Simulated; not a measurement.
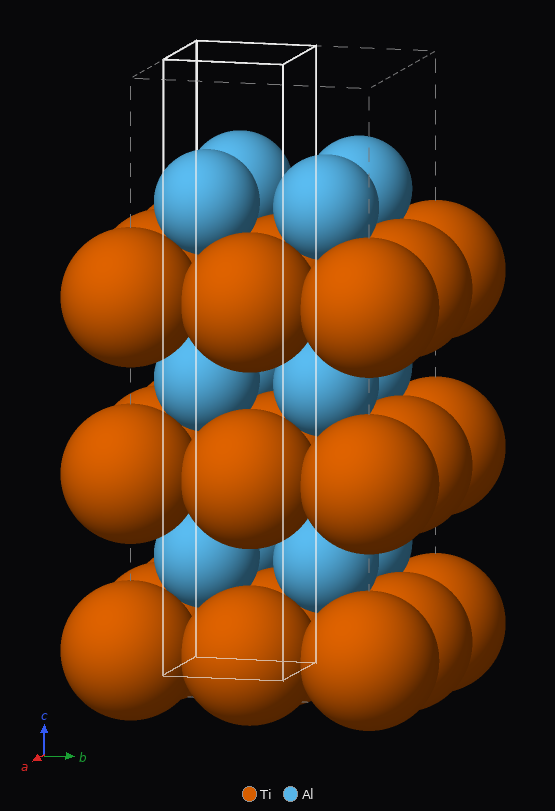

Shown here is a space-filling view of the crystal, taken slightly off an axis. A block of 2×2×1 cells is shown, with one conventional unit cell in solid outline.

Description:

- The formula is TiAl.
- The atoms follow space group P4mm (No. 99); the Bravais lattice is primitive tetragonal.
- In the cell are 3 Ti, 3 Al, which makes 3 formula units.
- Ti takes three kinds of site: 1a with eight Al and four Ti in a cuboctahedral arrangement; 1a with four Ti and four Al; 1a with eight Al and four Ti in a cuboctahedral arrangement. Al takes three kinds of site: 1b with four Ti and four Al; 1b with eight Ti and four Al in a cuboctahedral arrangement; 1b with eight Ti and four Al in a cuboctahedral arrangement.

The structure comes from a structure as deposited in the Crystallography Open Database. The crystal was then opened or pressed together across a cut. It went into a calculation with the program.

Timing: a run of the PBE single point behind this (6 atoms in its input) needed 32 s on 2 threads of Arm Neoverse V1, with a peak memory of 0.7 GiB. The host was shared with other jobs. The program was a development build.
